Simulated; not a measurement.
## A series of single points on InGaAs$_{2}$

System: InGaAs$_{2}$ (P-4m2, 4 atoms in the cell).
Method: DFT PBEsol, scalar-relativistic, plane waves, PAW, no spin polarisation.

The 7 runs differ only in the geometry, by a strain of the cell at fixed fractional positions. Against run 4, the strain is εxx = η and εyy = η. The structure derives from a Materials Project entry.

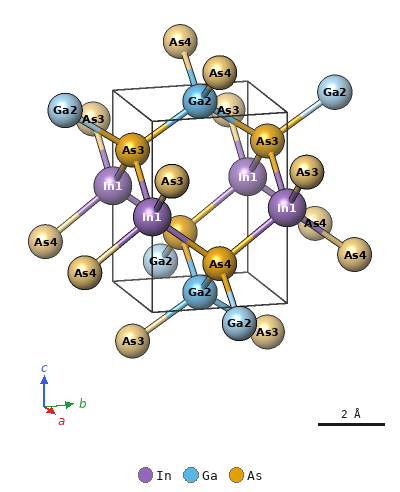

Figure 1. The structure of run 4 (ball-and-stick view of the cell of the calculation, seen slightly off an axis; neighbours outside the cell are drawn fainter; atoms are numbered from 1 in the order of the input). An atom can appear more than once, as a periodic image.

## Input of run 4
```yaml
crystal:
  lattice:
    - [4.2672512134, 0.0, 0.0]
    - [0.0, 4.2672512134, 0.0]
    - [0.0, 0.0, 5.962148]
  atoms:
    - { symbol: In, position: [0.0, 0.0, 0.5] }
    - { symbol: Ga, position: [0.5, 0.5, 0.0] }
    - { symbol: As, position: [0.5, 0.0, 0.768475] }
    - { symbol: As, position: [0.0, 0.5, 0.231525] }
basis:
  ecutwfc: 420
kpoints:
  mp_grid: { grid: [12, 12, 8] }
hamiltonian:
  xc: pbesol
scf:
  occupations: { method: gaussian, width: 0.15 }
output:
  forces: true
  stress: true
  eigenvalues: true
```

Command:
```bash
dft run input.yaml --threads 1 --pin off --max-ram 2560MiB --backend cpu --events-out ev --progress --plain --runs-dir out
```

Run 5 differs from it as follows:
```diff
-    - [4.2672512134, 0.0, 0.0]
-    - [0.0, 4.2672512134, 0.0]
+    - [4.3095012254, 0.0, 0.0]
+    - [0.0, 4.3095012254, 0.0]
```

## Results, with one run withheld

```csv
run,strain parameter η (%),"free energy per atom, from the lowest run given (meV)",pressure (GPa)
1,−4.9505,7.05,2.16
2,−3.9604,1.15,0.76
3,−2.9703,0.00,−0.50
4,0.0000,21.70,−3.57
5,0.9901,?,?
6,2.4752,64.07,−5.46
7,2.9703,74.78,−5.78
```

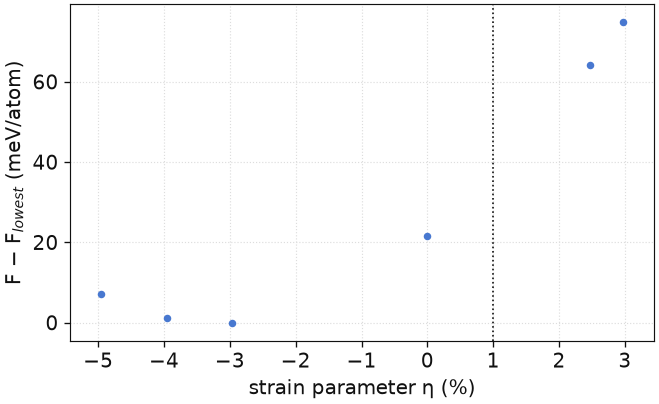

Figure 2. Free energy per atom of the runs given; the dotted line marks run 5.

Estimate the energy of run 5 from the others.

A cubic polynomial in the coordinate, fitted to the 6 runs given, misses them by at most 0.02 meV per atom. With x = η + 1.0726, it reads F = 9.8054 + 9.0545 x + 1.9473 x² − 0.052593 x³ (meV per atom). At run 5 it gives 36.31 meV per atom, and the run itself gives 36.28. The fit has its minimum at η = −3.2121 %.

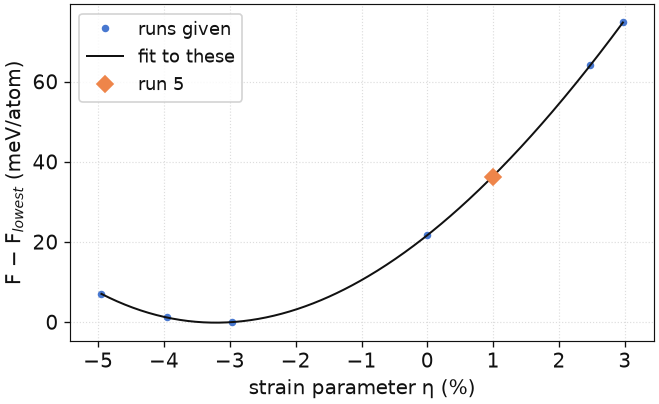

Figure 3. The fit and the withheld run.

## Output, shortened to warnings, some set-up lines, iterations and results (run 5)
```
Basis set: ecut = 420 eV, 2147 PW (Γ), exchange–correlation on 60×60×80 points (8 copies of the dense FFT grid, shifted against one another)
Symmetry: 8 space group operations
k-points: 140 of 1152 (time reversal used)
Initial density: superposition of atomic densities (neutral atoms: chi_scale 0, normalization atom), corrected by the library's trained network
[...]
SCF iter   1: F=—  HF=-18895.472816 eV  |F-HF|=—  |Δ(HF+E_count)|=         —  Δρ=3.79e-3  dr2=3.01e-2  ethr=1.77e-3  ⟨swp⟩=5.8  Hψ=18488  notcnv=0
SCF iter   2: F=—  HF=-18895.462369 eV  |F-HF|=—  |Δ(HF+E_count)|=   1.04e-2  Δρ=1.88e-3  dr2=6.21e-3  ethr=5.37e-5  ⟨swp⟩=2.1  Hψ=7286  notcnv=0
SCF iter   3: F=—  HF=-18895.461266 eV  |F-HF|=—  |Δ(HF+E_count)|=   1.10e-3  Δρ=5.94e-4  dr2=6.35e-4  ethr=1.11e-5  ⟨swp⟩=2.0  Hψ=6342  notcnv=0  defer=2
SCF iter   4: F=—  HF=-18895.461294 eV  |F-HF|=—  |Δ(HF+E_count)|=   2.74e-5  Δρ=2.81e-4  dr2=1.39e-4  ethr=1.13e-6  ⟨swp⟩=2.4  Hψ=8201  notcnv=0  defer=2
SCF iter   5: F=—  HF=-18895.461376 eV  |F-HF|=—  |Δ(HF+E_count)|=   8.25e-5  Δρ=1.51e-4  dr2=2.65e-5  ethr=2.48e-7  ⟨swp⟩=2.0  Hψ=7033  notcnv=0  defer=2
SCF iter   6: F=—  HF=-18895.461384 eV  |F-HF|=—  |Δ(HF+E_count)|=   7.34e-6  Δρ=4.27e-5  dr2=1.96e-6  ethr=4.74e-8  ⟨swp⟩=2.0  Hψ=7043  notcnv=0  defer=2
SCF iter   7: F=—  HF=-18895.461387 eV  |F-HF|=—  |Δ(HF+E_count)|=   3.34e-6  Δρ=1.92e-5  dr2=2.82e-7  ethr=3.50e-9  ⟨swp⟩=2.0  Hψ=8444  notcnv=0  defer=3
SCF iter   8: F=-18895.461387 eV  HF=-18895.461387 eV  |F-HF|=5.31e-8  |Δ(HF+E_count)|=   8.29e-8  Δρ=4.38e-6  dr2=2.16e-8  ethr=1.79e-10  ⟨swp⟩=8.5  Hψ=21599  notcnv=0
SCF 1 converged in 8 iterations: F = -18895.461387 eV  dr2 = 2.16e-8
SCF converged after 8 iterations
Free energy (F): -18895.461387 eV
Harris-Foulkes:  -18895.461387 eV  (|F-HF|=5.31e-8)
Internal energy: -18895.460978 eV  (E = F + TS)
E sigma→0 (E₀):  -18895.461182 eV
Entropy (-TS):   -0.000409 eV (-0.102 meV/atom)
Fermi energy:    6.749642 eV
--- Per-component energies (eV) ---
  E_band       = -693.033772
  E_kinetic    = 561.344046
  E_local      = -7503.591124  (includes V_loc(G=0)·N_el)
  E_nonlocal   = -542.222325
  E_hartree    = 3678.989690
  E_xc         = -436.578049
  E_vxc        = -312.855028  (∫ρ·V_xc dr)
  E_paw        = -9620.505867  (= ΣΔE_a)
  E_vpaw       = -253.684562  (= ΣTr[D̂ρ^β])
  E_aug_tail   = -0.000073  (compensation charges beyond the density's cutoff)
  E_ewald      = -5035.929014
  E_core_change = 3.031738  (= ΣΔE_core)
  E_smearing   = -0.000409  (= −TS)
  E_closure    = -0.000000  (closes the sum)
  Σ components = -18895.461387   (vs F -18895.461387, Δ=0.00e0)
--- Forces (eV/Å), atoms counted from 1 ---
  atom   1  In     0.00000000     0.00000000     0.00000000
  atom   2  Ga     0.00000000     0.00000000     0.00000000
  atom   3  As    -0.00000000     0.00000000     0.00379136
  atom   4  As    -0.00000000     0.00000000    -0.00379136
  max |Σ_I F_I| component: 5.90e-17 eV/Å
--- Stress (GPa, compression-positive) ---
       -4.789032       0.000000      -0.000000
        0.000000      -4.789032       0.000000
       -0.000000       0.000000      -3.607917
  P = ⅓ Tr σ = -4.3953 GPa (-43.953 kbar)
```

Cost: 7 timed runs behind this (PBEsol single point; inputs of 4 atoms) needed 36 to 54 s of wall time each (median 42 s), on one thread of Intel Xeon at 2.7 GHz. The hosts were shared, and the program was a development build.
